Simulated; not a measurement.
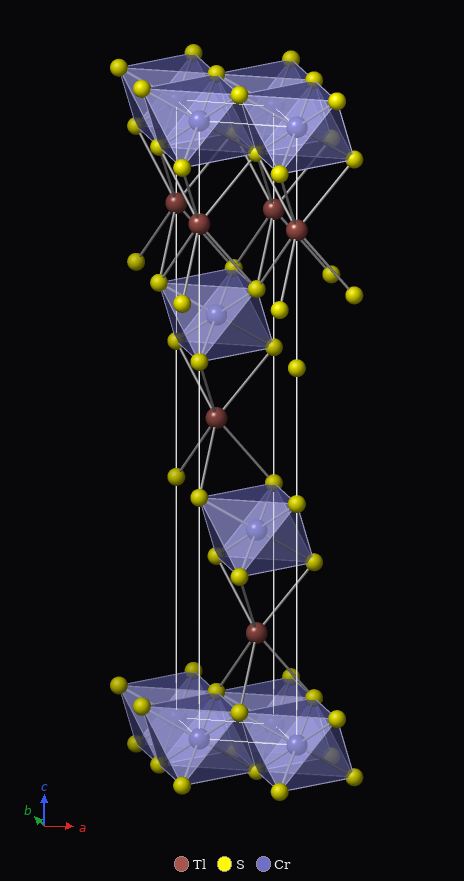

Crystal structure, polyhedral style, seen slightly off an axis. Atoms at the boundary of the conventional unit cell (the box) are drawn once for each face, edge or corner they touch. Some neighbours outside the box are added.

Edges and angles: a = 3.592 Å, b = 3.592 Å, c = 22.255 Å, α = 90.00°, β = 90.00°, γ = 120.00°.

Bond cut-offs: Cr–S up to 3.06 Å, S–Tl up to 3.25 Å (cut-off distances).

The composition is TlCrS₂.

Q: To which lattice type does it belong?

A: Rhombohedral (trigonal R) lattice; the crystal system is trigonal.

Q: Which of the 230 space groups is it?

A: R3m (No. 160), with Tl on 3a, S on 3a, Cr on 3a and S on 3a.

This is a structure as deposited in the Crystallography Open Database, scaled to 104.7 % of the listed volume, not relaxed. A calculation with the program used it as input.

At this level of theory the cell isn't at rest (compressed, at 5 GPa and force components up to 1.0 eV/Å), so its distances can differ from those at equilibrium, the more so the softer the solid.

Timing: the run behind this (8 atoms in its input) took 5.1 min of wall time on one thread (processor not recorded). The program was a development build.
